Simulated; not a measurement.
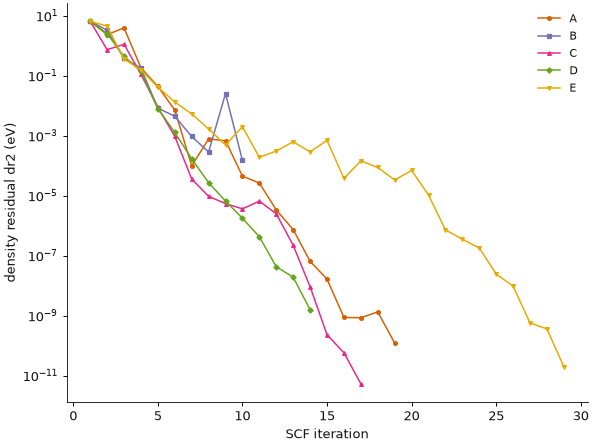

Convergence of one system under several settings.
K₂OsCl₄O₂ (I4/mmm, 9 atoms in the cell); DFT, PBE+U, PAW, plane waves, scalar-relativistic; cutoff 420 eV, 4×4×4 k-mesh, Gaussian smearing of 0.05 eV, collinear spins, U = 2.8 eV on Os d.

A: Anderson, beta 0.8, history 4, no preconditioner
B: iteration limit 10
C: Broyden, beta 0.5, preconditioner kerker_dos
D: Broyden, beta 0.4, magnetisation mixing 0.4
E: Broyden, beta 0.1, history 16, no preconditioner

Which runs converged, and in how many iterations?

Answer. Run D converged in 14 iterations. Run C converged in 17 iterations. Run A converged in 19 iterations. Run E converged in 29 iterations. Run B stopped unconverged after 10 (an uneven descent, unfinished).

Which setting needs the fewest iterations here?

Answer. Run D (Broyden, beta 0.4, magnetisation mixing 0.4), with 14 against 17 for the next.

The converged runs agree in energy within 1 meV per atom.

Cost: 5 timed runs behind this (inputs of 9 atoms; 1 unconverged or failed) lasted 11 to 26 s of wall time each (median 18 s), on 2 threads of Arm Neoverse V1. The hosts were shared with other jobs. The program was a development build.
